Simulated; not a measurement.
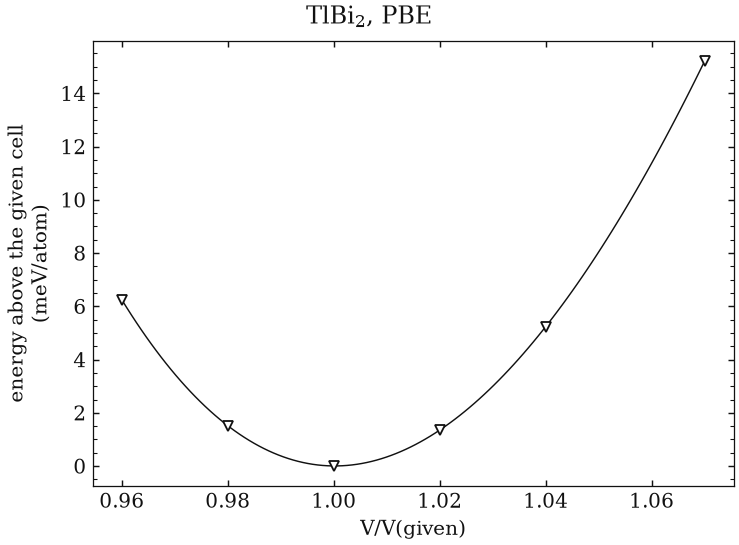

The plot gives the computed energy above the given cell against V/V(given) for TlBi₂, space group P6/mmm (No. 191).

The given structure:
```cif
data_structure
_symmetry_space_group_name_H-M 'P 1'
_symmetry_Int_Tables_number 1
_cell_length_a 5.8212
_cell_length_b 5.8212
_cell_length_c 3.4267
_cell_angle_alpha 90.000
_cell_angle_beta 90.000
_cell_angle_gamma 120.000
_cell_volume 100.56
loop_
_atom_site_label
_atom_site_type_symbol
_atom_site_fract_x
_atom_site_fract_y
_atom_site_fract_z
_atom_site_occupancy
Bi1 Bi 0.66667 0.33333 0.50000 1
Bi2 Bi 0.33333 0.66667 0.50000 1
Tl1 Tl 0.00000 0.00000 0.00000 1
```

Calculation: plane-wave density functional theory, PAW datasets, Gaussian smearing 0.05 eV: equation of state, the given cell scaled in volume with shape and atoms relaxed at each volume (as far as symmetry leaves them free); third-order Birch-Murnaghan fit. Level: PBE, spin-orbit.

```json
{"setting": "PAW set", "value": "soft_2"}
{"setting": "wave cutoff", "value": "420 eV"}
{"setting": "k mesh", "value": "8×8×10"}
```

V(given) is 33.52 Å³/atom.

From this curve and the settings, what does the calculation give for the pressure at the same points?

The pressure falls from 1.519 GPa at V/V(given) 0.96 to −1.948 GPa at 1.07, and changes sign near 1.00.

```tsv
V/V(given)	pressure (GPa)
0.96	1.519
0.98	0.721
1.00	0.000
1.02	-0.643
1.04	-1.214
1.07	-1.948
```

Cost: 6 of the runs behind this (inputs of 3 atoms) needed 24 s to 1.9 min of wall time each (median 25 s), on 4 threads of Arm Neoverse V2. Launch command: `dft run input.yaml --threads 4 --pin off --max-ram 7168MiB --backend cpu --events-out ev --progress --plain --runs-dir out`. The hosts were shared with other jobs. The program was a development build.
